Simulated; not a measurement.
**Run report: ZnSe, single-point calculation (part 1 of 2)**

The run: single-point calculation of ZnSe (slab, 16 atoms in the cell). Method and program: DFT PBE, scalar-relativistic, plane waves, PAW, no spin polarisation.

The structure derives from an entry of the Crystallography Open Database. It belongs to a series of runs on one base structure; here: the slab at its places in the relaxed adsorbed structure. Figures and captions count atoms from 1; the log counts them from 0 in places.

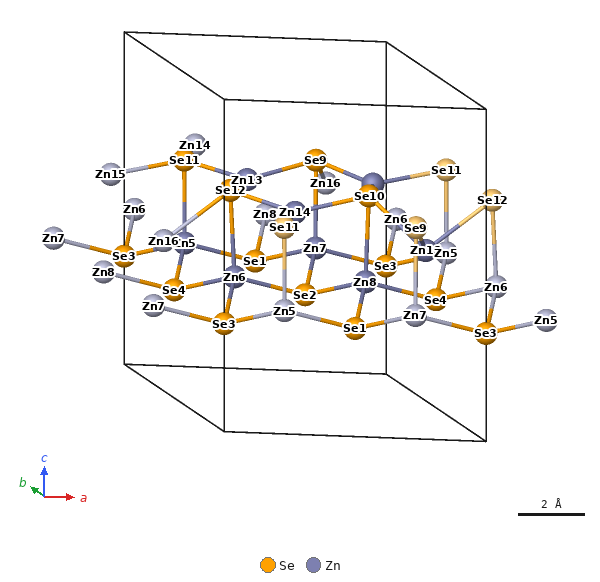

**Figure 1.** The structure as given in the input (ball-and-stick view of the cell of the calculation, with the vacuum cut short, seen slightly off an axis; neighbours outside the cell are drawn fainter; atoms are numbered from 1 in the order of the input). An atom can appear more than once, as a periodic image.

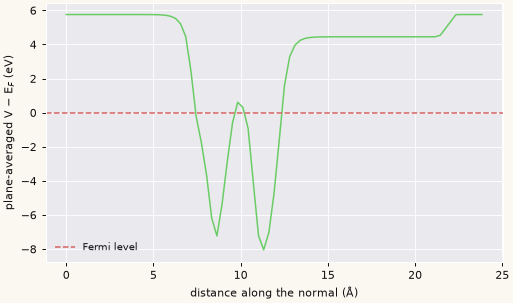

**Figure 2.** Plane average of the electrostatic potential energy of an electron across the cell, from the Fermi level. The vacuum level lies 4.45 eV above the Fermi level on the upper side and 5.76 eV on the lower.

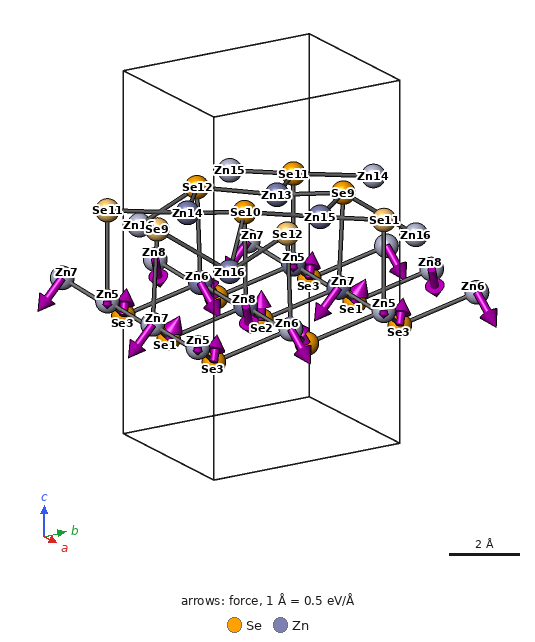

**Figure 3.** Forces on the atoms as pink arrows (ball-and-stick view of the cell of the calculation, with the vacuum cut short, seen slightly off an axis; neighbours outside the cell are drawn fainter; atoms are numbered from 1 in the order of the input); the smallest are left out. The largest act on Zn6, Zn7, Zn8 (0.61 eV/Å); Se2 (0.45 eV/Å); Se3, Se4 (0.43 eV/Å); Se1 (0.42 eV/Å). The geometry is not a stationary point of this energy.

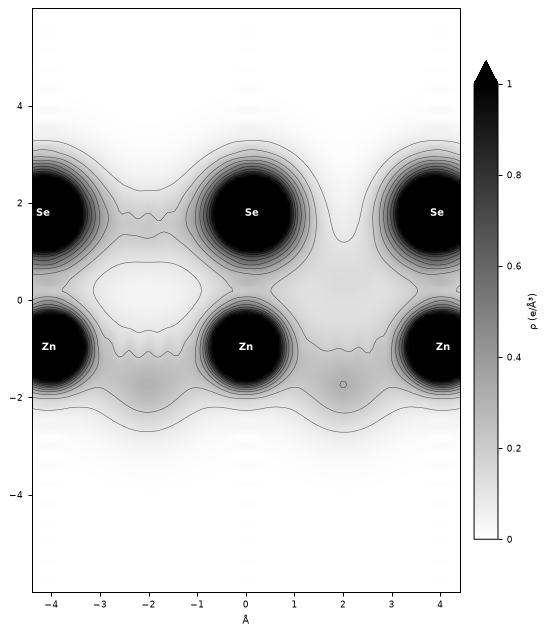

**Figure 4.** Valence charge density (pseudo) on the (100) plane of the calculation cell, a cut from vacuum to vacuum. Atoms in the plane: Zn and Se. Zn–Se (2.76 Å): ρ is about 0.29 e/Å³ halfway, with its minimum of 0.21 e/Å³ about 1.2 Å from Zn. The density dies away to nearly zero in the vacuum. The fields are those of the smooth PAW valence density.

The input that produced these results follows, with the program's output.

The input
```yaml
crystal:
  lattice:
    - [8.10604627, 0.0, 0.0]
    - [-4.053023135, 7.0200419941, 0.0]
    - [0.0, 0.0, 24.1243994152]
  atoms:
    - { symbol: Se, position: [0.5, 0.0, 0.331614473] }
    - { symbol: Se, position: [0.5, 0.5, 0.331614473] }
    - { symbol: Se, position: [0.0, 0.0, 0.331614473] }
    - { symbol: Se, position: [0.0, 0.5, 0.331614473] }
    - { symbol: Zn, position: [0.1666666667, 0.8333333333, 0.3659083789] }
    - { symbol: Zn, position: [0.1666666667, 0.3333333333, 0.3659083789] }
    - { symbol: Zn, position: [0.6666666667, 0.8333333333, 0.3659083789] }
    - { symbol: Zn, position: [0.6666666667, 0.3333333333, 0.3659083789] }
    - { symbol: Se, position: [0.6762576753, 0.8534329321, 0.4803821958] }
    - { symbol: Se, position: [0.675604807, 0.3230957313, 0.4803794783] }
    - { symbol: Se, position: [0.1659302249, 0.8334879354, 0.4756898299] }
    - { symbol: Se, position: [0.1468189202, 0.3239696182, 0.4807758711] }
    - { symbol: Zn, position: [0.3395542802, 0.6607944293, 0.4675151595] }
    - { symbol: Zn, position: [0.3390834355, 0.1797354085, 0.4670046886] }
    - { symbol: Zn, position: [0.8196065674, 0.6600633174, 0.467801767] }
    - { symbol: Zn, position: [0.8334242128, 0.1668815573, 0.4242439112] }
basis:
  ecutwfc: 420
kpoints:
  mp_grid: { grid: [2, 2, 1] }
hamiltonian:
  xc: pbe
scf:
  occupations: { method: gaussian, width: 0.05 }
output:
  forces: true
  eigenvalues: true
  write_density: true
  volumetric_format: npy
efield:
  axis: 3
  dipole_correction: true
  ramp_width: 0.04
```

Command:
```bash
dft run input.yaml --threads 4 --pin off --max-ram 10240MiB --backend cpu --events-out ev --progress --plain --runs-dir out
```

Log
```
Engine: dft, x86_64-unknown-linux-gnu
Pseudopotentials: kind: paw
Pseudopotential: Se, paw, valence charge 16, recommended cutoff 420 eV (normal), Se.paw
Pseudopotential: Zn, paw, valence charge 12, recommended cutoff 420 eV (normal), Zn.paw
Functional definition: PBE
  parameter kappa = 0.804
  parameter beta = 0.06672455060314922
  exchange = pbe_x(kappa = kappa, mu = beta*pi^2/3)
  correlation = pbe_c(beta = beta)
Crystal: 16 atoms, lattice volume = 1372.794 Å³
Basis set: ecut = 420 eV, 26895 PW (Γ), exchange–correlation on 120×120×324 points (8 copies of the dense FFT grid, shifted against one another)
Bands: 135, of which v1, the nominal top of the filled ones, is band 112 counted from 1 (111 counted from 0)
Symmetry: 1 space group operations
Space group: P1 (ITA 1), of the structure as read, at distance tolerance 1.1e-4 Å
k-points: 4
Non-local potential: Se, projectors of the file, l = 0: 2, l = 1: 2, l = 2: 3, l = 3: 1
Non-local potential: Zn, projectors of the file, l = 0: 2, l = 1: 2, l = 2: 3, l = 3: 1
PAW form: soft (Blöchl's): semilocal exchange-correlation on the pseudo side does not see the compensation charge
PAW one-centre angular grid: Se, 590 points (default); XC on 64 Gauss nodes
PAW one-centre angular grid: Zn, 590 points (default); XC on 64 Gauss nodes
Initial density: superposition of atomic densities (neutral atoms: chi_scale 0, normalization atom), corrected by the library's trained network
Initial wavefunctions: pseudopotential atomic-orbital guess
Functional: x = pbe(κ = 0.804, μ = 0.2195149727645171), c = pbe(β = 0.06672455060314922)
SCF iter   1: F=—  HF=-70312.440076 eV  |F-HF|=—  |Δ(HF+E_count)|=         —  Δρ=9.81e-4  dr2=3.42e-2  ethr=1.77e-3  p=0.376 e·Å  D=4.95e-2 V/Å  ΔV_dip=-1.19 eV  dr2_dipole=1.44e-5  V_vac-E_F(+/−)=4.40/5.59 eV  ⟨swp⟩=9.2  Hψ=2559  notcnv=0  defer=41
efield: sawtooth ramp at fractional position 0.8862 (placed from the atoms, in the widest stretch of the axis that holds none; the zero of the levels goes with the place), width 0.0400; the density the first Hamiltonian is built on has a dipole p = 0.376 e·Å; the dipole correction subtracts the counter field D = 4.95e-2 V/Å, which shifts the + side's vacuum level by -1.19 eV against the − side's; the planar-averaged density in the ramp window peaks in size at 6.1e-6 e/Å³
preconditioner: auto → Resta (q_TF=auto, 2.017 Å⁻¹)  ε∞=2.4  [insulator: Δε(μ)=0.788 eV  Ē_g=10.315 eV  σ=0.050 eV  W_gap=1.00  n_scr=188 (ndim 8)  ℏωp=12.0 eV  f_vac=0.709  D(μ)=0.00/eV (n_scr^D=0)  ε∞_Penn≈2.4  vacuum switching on, ρ_ref=7.7e-3 e/Å³]
SCF iter   2: F=—  HF=-70312.441819 eV  |F-HF|=—  |Δ(HF+E_count)|=   1.74e-3  Δρ=4.48e-4  dr2=6.65e-3  ethr=1.53e-5  p=0.397 e·Å  D=5.23e-2 V/Å  ΔV_dip=-1.26 eV  dr2_dipole=2.46e-4  V_vac-E_F(+/−)=4.43/5.70 eV  ⟨swp⟩=2.0  Hψ=889  notcnv=0  defer=71
SCF iter   3: F=—  HF=-70312.441863 eV  |F-HF|=—  |Δ(HF+E_count)|=   4.36e-5  Δρ=2.55e-4  dr2=1.18e-3  ethr=2.97e-6  p=0.393 e·Å  D=5.17e-2 V/Å  ΔV_dip=-1.25 eV  dr2_dipole=1.39e-4  V_vac-E_F(+/−)=4.45/5.70 eV  ⟨swp⟩=2.0  Hψ=739  notcnv=0  defer=71
SCF iter   4: F=—  HF=-70312.442625 eV  |F-HF|=—  |Δ(HF+E_count)|=   7.62e-4  Δρ=1.08e-4  dr2=5.74e-4  ethr=5.27e-7  p=0.409 e·Å  D=5.40e-2 V/Å  ΔV_dip=-1.30 eV  dr2_dipole=6.44e-5  V_vac-E_F(+/−)=4.44/5.74 eV  ⟨swp⟩=2.0  Hψ=756  notcnv=0  defer=71
SCF iter   5: F=—  HF=-70312.442863 eV  |F-HF|=—  |Δ(HF+E_count)|=   2.38e-4  Δρ=4.57e-5  dr2=5.04e-5  ethr=2.56e-7  p=0.409 e·Å  D=5.39e-2 V/Å  ΔV_dip=-1.30 eV  dr2_dipole=3.73e-6  V_vac-E_F(+/−)=4.45/5.75 eV  ⟨swp⟩=2.0  Hψ=548  notcnv=0  defer=71
SCF iter   6: F=—  HF=-70312.443163 eV  |F-HF|=—  |Δ(HF+E_count)|=   3.00e-4  Δρ=3.73e-5  dr2=1.98e-5  ethr=2.25e-8  p=0.411 e·Å  D=5.42e-2 V/Å  ΔV_dip=-1.31 eV  dr2_dipole=2.32e-6  V_vac-E_F(+/−)=4.45/5.76 eV  ⟨swp⟩=2.8  Hψ=726  notcnv=0  defer=71
SCF iter   7: F=—  HF=-70312.443160 eV  |F-HF|=—  |Δ(HF+E_count)|=   3.31e-6  Δρ=7.59e-6  dr2=1.40e-6  ethr=8.84e-9  p=0.411 e·Å  D=5.42e-2 V/Å  ΔV_dip=-1.31 eV  dr2_dipole=1.44e-7  V_vac-E_F(+/−)=4.45/5.76 eV  ⟨swp⟩=2.0  Hψ=720  notcnv=0  defer=71
SCF iter   8: F=-70312.443162 eV  HF=-70312.443161 eV  |F-HF|=2.11e-7  |Δ(HF+E_count)|=   1.45e-6  Δρ=2.34e-6  dr2=7.62e-8  ethr=4.46e-11  p=0.411 e·Å  D=5.42e-2 V/Å  ΔV_dip=-1.31 eV  dr2_dipole=4.63e-9  V_vac-E_F(+/−)=4.45/5.76 eV  ⟨swp⟩=20.0  Hψ=3781  notcnv=0
SCF 1 converged in 8 iterations: F = -70312.443162 eV  dr2 = 7.62e-8
  greatest PAW one-centre occupation: 1.000 electrons in one spin orbital (limit 2), on the Se atom at site 8 (counted from 0), in its partial waves of l = 2
SCF converged after 8 iterations
Free energy (F): -70312.443162 eV
Harris-Foulkes:  -70312.443161 eV  (|F-HF|=2.11e-7)
Internal energy: -70312.443162 eV  (E = F + TS)
E sigma→0 (E₀):  -70312.443162 eV
Fermi energy:    -1.798843 eV
Dipole field:    D = 0.054123 V/Å  (p = 0.410609 e·Å, saw-weighted, corrected)
Work function:   Φ+ = 4.4501 eV   Φ− = 5.7558 eV
Levels:          The Fermi level and band energies are counted from a zero that moves with the ramp; work functions are not
--- Per-component energies (eV) ---
  E_band       = -5094.420975
  E_kinetic    = 1987.105934
  E_local      = -224877.155809  (includes V_loc(G=0)·N_el)
  E_nonlocal   = 149.625391
  E_hartree    = 110134.360492
  E_xc         = -1923.603485
  E_vxc        = -1190.618090  (∫ρ·V_xc dr)
  E_paw        = -29917.959250  (= ΣΔE_a)
  E_vpaw       = -1431.616954  (= ΣTr[D̂ρ^β])
  E_aug_tail   = -0.007499  (compensation charges beyond the density's cutoff)
  E_efield     = 0.011112  (sawtooth field / dipole correction)
  E_vefield    = -0.491742  (∫n·V_field dr)
  E_ewald      = 74135.179953
  E_smearing   = -0.000000  (= −TS)
  E_closure    = 0.000000  (closes the sum)
  Σ components = -70312.443162   (vs F -70312.443162, Δ=0.00e0)
```

The PBE single point behind this (16 atoms in its input) took 7.8 s of wall time on 4 threads of Intel Xeon 6975P-C (Granite Rapids), with a peak memory of 3.6 GiB. The host was shared with other jobs. The program was a development build.
